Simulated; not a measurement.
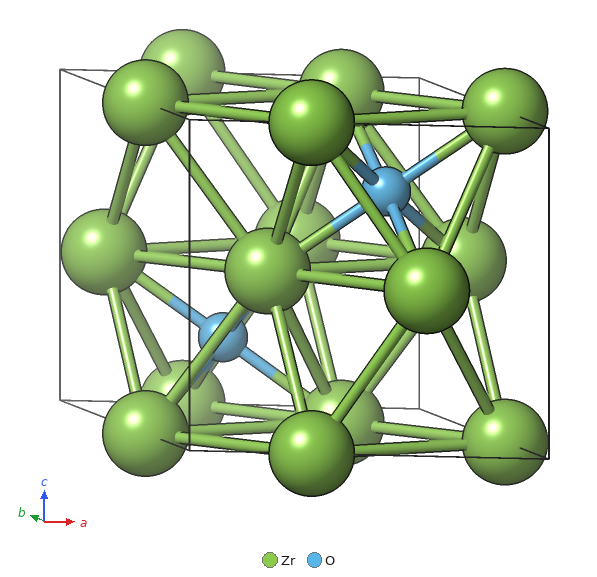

Ball-and-stick drawing of the structure, looking slightly off an axis. One conventional unit cell is framed, with atoms on its boundary repeated.

Caption:

Its composition is Zr$_{3}$O. Its lattice is primitive hexagonal, its space group P6_322 (No. 182). The cell has 8 atoms, namely 6 Zr, 2 O. Neighbours within bonding distance: Zr 14 and O 6.

The starting point was a structure as deposited in the Crystallography Open Database. Earlier steps of the study, as a rule a relaxation of our own, may have changed the cell and positions, so they can lie some per cent off the listed ones. It was run through an electronic-structure code as a DFT input.

Cost: the r2SCAN single point behind this (16 atoms in its input) took 4.2 min (wall time) on 2 threads of Arm Neoverse V2, with a peak memory of 2 GiB. The host was shared, and the program was a development build.
